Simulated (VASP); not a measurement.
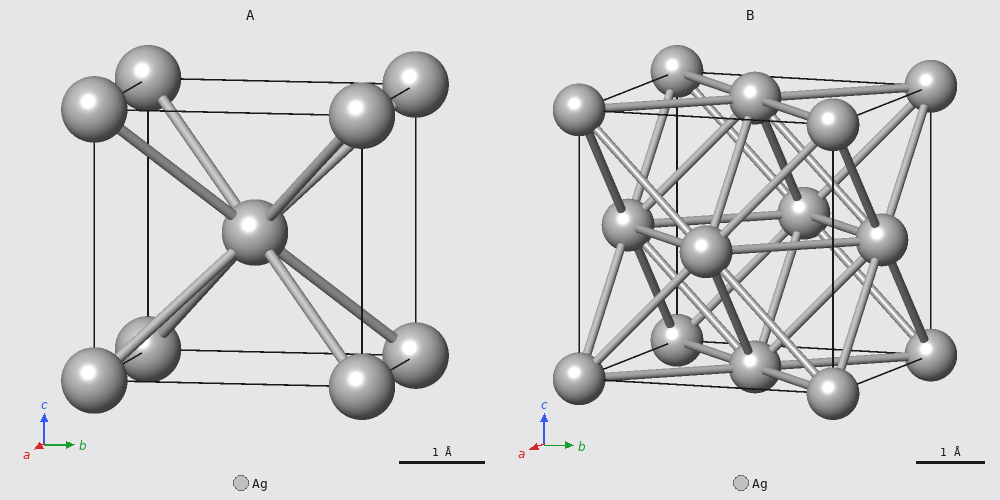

Two structures of Ag, each relaxed (cell and atoms) at zero pressure; conventional cells in solid outline, small ones repeated, each panel with its own scale. Alike in all runs: VASP 6.6.1; functional PBEsol; VASP's PAW PBE potentials, release 64 (Ag); cutoff 300 eV; occupations gaussian, width 0.1 eV; no spin polarisation; no spin-orbit coupling.

Give the type and space group of each panel.

Answer. A: body-centred cubic (W type), Im-3m; B: face-centred cubic (Cu type), Fm-3m.

Which of these is lowest in energy, and how far above it do the others lie?

Answer. B, then A (+48 meV/atom), static energies at zero smearing.

Collect the results in a table.

Answer.
| panel | space group | E − E(lowest) (meV/atom) | volume (Å³/atom) |
| --- | --- | --- | --- |
| B | Fm-3m | 0 | 16.6 |
| A | Im-3m | 48 | 16.7 |

The starts are database entries or structure types tried for this composition, and the most stable form need not be among them. Approximate functionals can misorder forms that lie within a few tens of meV/atom, as they do the rutile and anatase forms of TiO₂.

Cost: of two timed runs behind this (PBEsol cell relaxation), the shorter needed 11 s of wall time and the longer 23 s, on one MPI rank of Intel Xeon 6975P-C (Granite Rapids). Launch command: `mpirun -np 1 vasp_std > vasp.out`. The hosts were shared with other jobs, which can slow a run.
